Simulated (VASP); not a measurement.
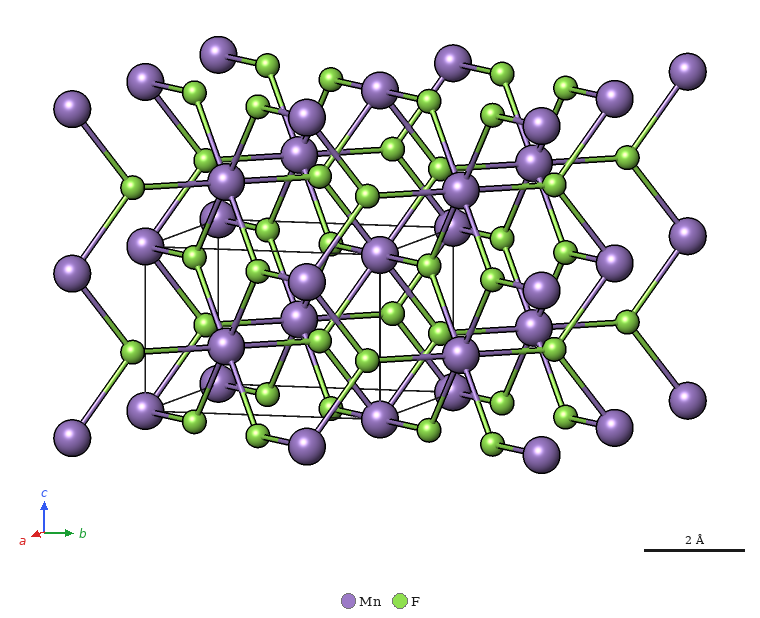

Figure 1. The input geometry (ball-and-stick view of the cell of the calculation, repeated 2 × 2 × 2, seen slightly off an axis).

## Geometry relaxation of MnF$_{2}$ (part 1 of 2)

MnF$_{2}$ (P4₂/mnm, 6 atoms in the cell), computed with Kohn-Sham DFT of a periodic cell, PBE, VASP PAW PBE potentials, recommended, spin-polarised (VASP 6.6.1).

The structure derives from an entry of the Crystallography Open Database.

## OSZICAR
```
N       E                     dE             d eps       ncg     rms          rms(c)
DAV:   1     0.755093890934E+03    0.75509E+03   -0.33868E+04  6472   0.210E+03
DAV:   2     0.385674437155E+02   -0.71653E+03   -0.69202E+03  7056   0.575E+02
DAV:   3    -0.411075312376E+02   -0.79675E+02   -0.78671E+02  7496   0.195E+02
DAV:   4    -0.432857060900E+02   -0.21782E+01   -0.21558E+01  7592   0.327E+01
DAV:   5    -0.433227271339E+02   -0.37021E-01   -0.37015E-01  6928   0.479E+00    0.197E+01
DAV:   6    -0.401830880023E+02    0.31396E+01   -0.78607E+00  7824   0.204E+01    0.155E+01
DAV:   7    -0.394962329259E+02    0.68686E+00   -0.62371E+00  8184   0.170E+01    0.124E+01
DAV:   8    -0.395707965302E+02   -0.74564E-01   -0.21782E+00  8488   0.152E+01    0.558E+00
DAV:   9    -0.394542457978E+02    0.11655E+00   -0.42543E-01  7944   0.593E+00    0.249E+00
DAV:  10    -0.394528872557E+02    0.13585E-02   -0.31066E-01  8368   0.423E+00    0.951E-01
DAV:  11    -0.394507729197E+02    0.21143E-02   -0.32184E-02  6784   0.179E+00    0.511E-01
DAV:  12    -0.394512989347E+02   -0.52601E-03   -0.96644E-04  7256   0.240E-01    0.668E-01
DAV:  13    -0.394508027801E+02    0.49615E-03   -0.20438E-02  7736   0.911E-01    0.287E-01
DAV:  14    -0.394504651643E+02    0.33762E-03   -0.12038E-03  6728   0.355E-01    0.312E-01
DAV:  15    -0.394500557598E+02    0.40940E-03   -0.30344E-03  7160   0.310E-01    0.571E-02
DAV:  16    -0.394500719780E+02   -0.16218E-04   -0.93667E-05  6600   0.772E-02    0.279E-02
DAV:  17    -0.394500679747E+02    0.40032E-05   -0.56386E-06  8368   0.212E-02    0.234E-02
DAV:  18    -0.394500653714E+02    0.26034E-05   -0.20195E-05  7376   0.282E-02    0.457E-03
DAV:  19    -0.394500655813E+02   -0.20990E-06   -0.81031E-07  6312   0.690E-03    0.175E-03
DAV:  20    -0.394500655593E+02    0.21970E-07   -0.40478E-08  3696   0.249E-03
   1 F= -.39450066E+02 E0= -.39450066E+02  d E =-.394501E+02  mag=    -0.0000
       N       E                     dE             d eps       ncg     rms          rms(c)
DAV:   1    -0.394503070954E+02   -0.24151E-03   -0.59637E-03  7032   0.716E-01    0.135E-01
DAV:   2    -0.394501615777E+02    0.14552E-03   -0.25205E-04  7064   0.131E-01    0.727E-02
DAV:   3    -0.394500876683E+02    0.73909E-04   -0.24321E-04  7224   0.115E-01    0.408E-02
DAV:   4    -0.394500810538E+02    0.66144E-05   -0.19217E-05  7680   0.437E-02    0.237E-02
DAV:   5    -0.394500790533E+02    0.20005E-05   -0.31601E-06  7720   0.132E-02    0.172E-02
DAV:   6    -0.394500783673E+02    0.68605E-06   -0.14618E-06  7344   0.113E-02    0.169E-03
DAV:   7    -0.394500783871E+02   -0.19844E-07   -0.73049E-08  3696   0.305E-03
   2 F= -.39450078E+02 E0= -.39450078E+02  d E =-.128278E-04  mag=     0.0000
```

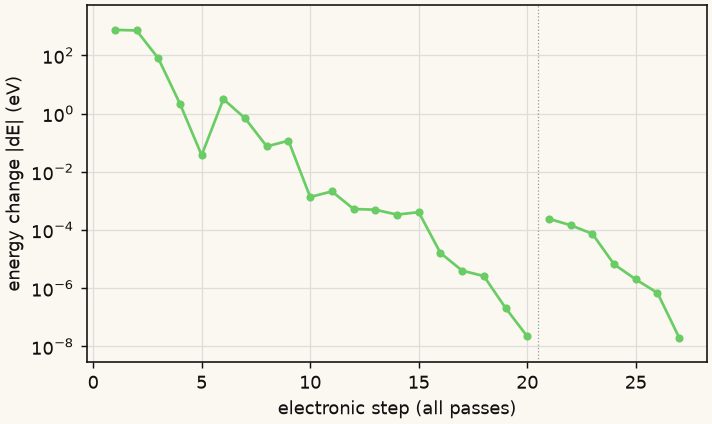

Figure 2. Convergence of the self-consistent field: energy change |dE| against the electronic step. Each stretch between dotted lines is the SCF of one geometry step of a relaxation. The 2 ionic steps take 7 to 20 electronic steps each. The density is held fixed in the first few steps, and dE rises again when its update begins.

## Parts of OUTCAR
```
SYSTEM = MnF2
   AMIX = 0.2
   AMIX_MAG = 0.8
   EDIFF = 1E-7
   EDIFFG = -0.005
   ENCUT = 600
   GGA = PE
   IBRION = 2
   ISIF = 3
   ISMEAR = 0
   ISPIN = 2
   LASPH = .True.
   LORBIT = 11
   LREAL = .False.
   NELM = 150
   NSW = 90
   PREC = Accurate

 ion  position               nearest neighbor table
   1  0.000  0.000  0.000-   3 2.12   5 2.12   4 2.15   6 2.15   4 2.15   6 2.15
   2  0.500  0.500  0.500-   4 2.12   6 2.12   5 2.15   3 2.15   3 2.15   5 2.15
   3  0.304  0.304  0.000-   1 2.12   2 2.15   2 2.15
   4  0.196  0.804  0.500-   2 2.12   1 2.15   1 2.15
   5  0.696  0.696  0.000-   1 2.12   2 2.15   2 2.15
   6  0.804  0.196  0.500-   2 2.12   1 2.15   1 2.15

  LATTYP: Found a simple tetragonal cell.
 ALAT       =     4.9317499055
 C/A-ratio  =     0.6738122930

  Lattice vectors:

 A1 = (   4.9317499055,   0.0000000000,   0.0000000000)
 A2 = (   0.0000000000,   4.9317499055,   0.0000000000)
 A3 = (   0.0000000000,   0.0000000000,   3.3230737123)

Analysis of symmetry for initial positions (statically):
=====================================================================
 Subroutine PRICEL returns:
 Original cell was already a primitive cell.

 Routine SETGRP: Setting up the symmetry group for a
 simple tetragonal supercell.

 Subroutine GETGRP returns: Found 16 space group operations
 (whereof  8 operations were pure point group operations)
 out of a pool of 16 trial point group operations.

The static configuration has the point symmetry D_2h.
 The point group associated with its full space group is D_4h.

Analysis of symmetry for dynamics (positions and initial velocities):
=====================================================================
 Subroutine PRICEL returns:
 Original cell was already a primitive cell.

 Routine SETGRP: Setting up the symmetry group for a
 simple tetragonal supercell.

 Subroutine GETGRP returns: Found 16 space group operations
 (whereof  8 operations were pure point group operations)
 out of a pool of 16 trial point group operations.

The dynamic configuration has the point symmetry D_2h.
 The point group associated with its full space group is D_4h.

Analysis of structural, dynamic, and magnetic symmetry:
=====================================================================
 Subroutine PRICEL returns:
 Original cell was already a primitive cell.

 Routine SETGRP: Setting up the symmetry group for a
 simple tetragonal supercell.

 Subroutine GETGRP returns: Found 16 space group operations
 (whereof  8 operations were pure point group operations)
 out of a pool of 16 trial point group operations.

The overall configuration has the point symmetry D_2h.
 The point group associated with its full space group is D_4h.

 Subroutine INISYM returns: Found 16 space group operations
 (whereof  8 operations are pure point group operations),
 and found     1 'primitive' translations

----------------------------------------------------------------------------------------

                                     Primitive cell

  volume of cell :      80.8243

  direct lattice vectors                    reciprocal lattice vectors
     4.931749906  0.000000000  0.000000000     0.202767784  0.000000000  0.000000000
     0.000000000  4.931749906  0.000000000     0.000000000  0.202767784  0.000000000
     0.000000000  0.000000000  3.323073712     0.000000000  0.000000000  0.300926217

  length of vectors
     4.931749906  4.931749906  3.323073712     0.202767784  0.202767784  0.300926217

  position of ions in fractional coordinates (direct lattice)
     0.000000000  0.000000000  0.000000000
     0.500000000  0.500000000  0.500000000
     0.303556786  0.303556786  0.000000000
     0.196443214  0.803556786  0.500000000
     0.696443214  0.696443214  0.000000000
     0.803556786  0.196443214  0.500000000

  ion indices of the primitive-cell ions
   primitive index   ion index
                 1           1
                 2           2
                 3           3
                 4           4
                 5           5
                 6           6

----------------------------------------------------------------------------------------

 KPOINTS: k-points

Automatic generation of k-mesh.
 Grid dimensions read from file:
 generate k-points for:    6    6    8

 Generating k-lattice:

  Cartesian coordinates                     Fractional coordinates (reciprocal lattice)
     0.033794631  0.000000000  0.000000000     0.166666667  0.000000000  0.000000000
     0.000000000  0.033794631  0.000000000     0.000000000  0.166666667  0.000000000
     0.000000000  0.000000000  0.037615777     0.000000000  0.000000000  0.125000000

  Length of vectors
     0.033794631  0.033794631  0.037615777

  Shift w.r.t. Gamma in fractional coordinates (k-lattice)
     0.000000000  0.000000000  0.000000000

 Subroutine IBZKPT returns following result:
 ===========================================

 Found     50 irreducible k-points:

 Following reciprocal coordinates:
            Coordinates               Weight
  0.000000  0.000000  0.000000      1.000000
  0.166667  0.000000  0.000000      4.000000
  0.333333  0.000000  0.000000      4.000000
  0.500000  0.000000  0.000000      2.000000
  0.166667  0.166667  0.000000      4.000000
  0.333333  0.166667  0.000000      8.000000
  0.500000  0.166667  0.000000      4.000000
  0.333333  0.333333  0.000000      4.000000
  0.500000  0.333333  0.000000      4.000000
  0.500000  0.500000  0.000000      1.000000
  0.000000  0.000000  0.125000      2.000000
  0.166667  0.000000  0.125000      8.000000
  0.333333  0.000000  0.125000      8.000000
  0.500000  0.000000  0.125000      4.000000
  0.166667  0.166667  0.125000      8.000000
  0.333333  0.166667  0.125000     16.000000
  0.500000  0.166667  0.125000      8.000000
  0.333333  0.333333  0.125000      8.000000
  0.500000  0.333333  0.125000      8.000000
  0.500000  0.500000  0.125000      2.000000
  0.000000  0.000000  0.250000      2.000000
  0.166667  0.000000  0.250000      8.000000
  0.333333  0.000000  0.250000      8.000000
  0.500000  0.000000  0.250000      4.000000
 [... further k-points ...]
   k-points           NKPTS =     50   k-points in BZ     NKDIM =     50   number of bands    NBANDS=     32
   number of dos      NEDOS =    301   number of ions     NIONS =      6
   total plane-waves  NPLWV =  44800
   dimension x,y,z NGX =    40 NGY =   40 NGZ =   28
   dimension x,y,z NGXF=    80 NGYF=   80 NGZF=   56
   ions per type =               2   4
   NGX,Y,Z   is equivalent  to a cutoff of  13.48, 13.48, 14.01 a.u.
   NGXF,Y,Z  is equivalent  to a cutoff of  26.97, 26.97, 28.02 a.u.
 SYSTEM =  MnF2
   PREC   = accura    normal or accurate (medium, high low for compatibility)
   ISTART =      0    job   : 0-new  1-cont  2-samecut
   ICHARG =      2    charge: 1-file 2-atom 10-const
   ISPIN  =      2    spin polarized calculation?
   LNONCOLLINEAR =      F non collinear calculations
   LSORBIT =      F    spin-orbit coupling
   LASPH  =      T    aspherical Exc in radial PAW
   ENCUT  =  600.0 eV  44.10 Ry    6.64 a.u.   9.85  9.85  6.64*2*pi/ulx,y,z
   NELM   =    150;   NELMIN=  2; NELMDL= -5     # of ELM steps
   EDIFF  = 0.1E-06   stopping-criterion for ELM
   LREAL  =      F    real-space projection
   EDIFFG = -.5E-02   stopping-criterion for IOM
   NSW    =     90    number of steps for IOM
   IBRION =      2    ionic relax: 0-MD 1-quasi-New 2-CG
   NFREE  =      1    steps in history (QN), initial steepest desc. (CG)
   ISIF   =      3    stress and relaxation
   ISYM   =      2    0-nonsym 1-usesym 2-fastsym
   POTIM  = 0.5000    time-step for ionic-motion
   TEBEG  =    0.0;   TEEND  =   0.0 temperature during run
   PSTRESS=    0.0 pullay stress
   NELECT =      54.0000    total number of electrons
   NUPDOWN=      -1.0000    fix difference up-down
   EMIN   =  10.00;   EMAX   =-10.00  energy-range for DOS
   EFERMI =   0.00;   METHOD = LEGACY
   ISMEAR =     0;   SIGMA  =   0.03  broadening in eV -4-tet -1-fermi 0-gaus
   EFERMI_NEDOS =   21; number of points for ismear=-14 and -15
   IALGO  =     38    algorithm
   IMIX   =      4    mixing-type and parameters
     AMIX     =   0.20;   BMIX     =  0.00
     AMIX_MAG =   0.80;   BMIX_MAG =  0.00
  volume/ion in A,a.u.               =      13.47        90.90
  Fermi-wavevector in a.u.,A,eV,Ry     =   1.431173  2.704524 27.868208  2.048255
  Thomas-Fermi vector in A             =   2.550938
   LORBIT       =     11    0 simple, 1 ext, 2 COOP (PROOUT), +10 PAW based schemes
   GGA     = PE    functional components
   LHFCALC =     F    Hartree Fock is set to
   AEXX    =    0.0000 exact exchange contribution
   IVDW    =     0    specifies the selected vdW correction
   LEPSILON=     F    determine dielectric tensor
   LRPA    =     F    only Hartree local field effects (RPA)
 conjugate gradient relaxation of ions
 spin polarized calculation
 Gauss-broadening in eV      SIGMA  =   0.03
  energy-cutoff  :      600.00
  volume of cell :       80.82
 maximum number of plane-waves:      2732
 NGX is ok and might be reduce to    40
   NGX = 19   NGY = 19   NGZ = 13

--------------------------------------- Ionic step        1  -------------------------------------------

 number of electron      54.0000025 magnetization       0.0000000

 number of electron      54.0000025 magnetization      -0.0000000

 Free energy of the ion-electron system (eV)
  ---------------------------------------------------
  ext. energy  EPLUGINS =         0.00000000
  ---------------------------------------------------
  free energy    TOTEN  =       -39.45006556 eV

  energy without entropy =      -39.45006556  energy(sigma->0) =      -39.45006556

------------------------ aborting loop because EDIFF is reached ----------------------------------------

  FORCE on cell =-STRESS in cart. coord.  units (eV):
  Direction    XX          YY          ZZ          XY          YZ          ZX
  --------------------------------------------------------------------------------------
  -------------------------------------------------------------------------------------
  Total       -0.0155092     -0.0155092     -0.0417813      0.0000000      0.0000000      0.0000000
  in kB       -0.3074378     -0.3074378     -0.8282300      0.0000000      0.0000000      0.0000000
  external PRESSURE =      -0.4810352 kB  Pullay stress =       0.0000000 kB

 VOLUME and BASIS-vectors are now :
 -----------------------------------------------------------------------------
  energy-cutoff  :      600.00
  volume of cell :       80.82
      direct lattice vectors                 reciprocal lattice vectors
     4.931749906  0.000000000  0.000000000     0.202767784  0.000000000  0.000000000
     0.000000000  4.931749906  0.000000000     0.000000000  0.202767784  0.000000000
     0.000000000  0.000000000  3.323073712     0.000000000  0.000000000  0.300926217

 POSITION                                       TOTAL-FORCE (eV/Angst)
 -----------------------------------------------------------------------------------
      0.00000      0.00000      0.00000         0.000000     -0.000000     -0.000000
      2.46587      2.46587      1.66154         0.000000     -0.000000     -0.000000
      1.49707      1.49707      0.00000        -0.001823     -0.001823     -0.000000
      0.96881      3.96294      1.66154         0.001823     -0.001823     -0.000000
      3.43468      3.43468      0.00000         0.001823      0.001823      0.000000
      3.96294      0.96881      1.66154        -0.001823      0.001823      0.000000
 -----------------------------------------------------------------------------------
    total drift:                                0.000000     -0.000000     -0.000000

  FREE ENERGIE OF THE ION-ELECTRON SYSTEM (eV)
  ---------------------------------------------------
  free  energy   TOTEN  =       -39.4500655593 eV

  energy  without entropy=      -39.4500655593  energy(sigma->0) =      -39.45006556

--------------------------------------- Ionic step        2  -------------------------------------------

 number of electron      54.0000025 magnetization      -0.0000000

 number of electron      54.0000025 magnetization       0.0000000

 Free energy of the ion-electron system (eV)
  ---------------------------------------------------
  ext. energy  EPLUGINS =         0.00000000
  ---------------------------------------------------
  free energy    TOTEN  =       -39.45007839 eV

  energy without entropy =      -39.45007839  energy(sigma->0) =      -39.45007839

 E-fermi :   2.5632     XC(G=0):  -9.6175     alpha+bet : -8.2973

 val. band max:        2.3871327863   @ k =   0.5000   0.0000   0.0000
 cond. band min:       4.6489092270   @ k =   0.0000   0.0000   0.0000
 fundamental gap:      2.2617764406
 Fermi energy:         2.5631501782

 spin component 1

 k-point     1 :       0.0000    0.0000    0.0000
  band No.  band energies     occupation
      1     -47.0402      1.00000
      2     -46.9781      1.00000
      3     -46.9738      1.00000
      4     -42.1084      1.00000
      5     -42.0504      1.00000
      6     -42.0459      1.00000
      7     -21.3338      1.00000
      8     -20.8517      1.00000
      9     -20.8440      1.00000
     10     -20.7890      1.00000
     11      -4.7668      1.00000
     12      -3.8073      1.00000
     13      -3.3338      1.00000
     14      -3.2561      1.00000
     15      -2.8515      1.00000
     16      -2.8017      1.00000
     17      -2.7994      1.00000
     18      -2.7569      1.00000
     19      -1.9214      1.00000
     20      -1.5562      1.00000
     21      -1.5404      1.00000
     22      -1.2472      1.00000
     23       0.7729      1.00000
     24       1.0071      1.00000
     25       1.1700      1.00000
     26       2.0197      1.00000
     27       2.3313      1.00000
     28       4.6489      0.00000
     29       5.0118      0.00000
     30       5.5038      0.00000
     31       5.5062      0.00000
     32       6.4115      0.00000
```

The PBE cell relaxation behind this (6 atoms in its input) took 2.1 min of wall time on 2 MPI ranks of Intel Xeon 6975P-C (Granite Rapids). The command was `mpirun -np 2 vasp_std > vasp.out`. The host was shared with other jobs.
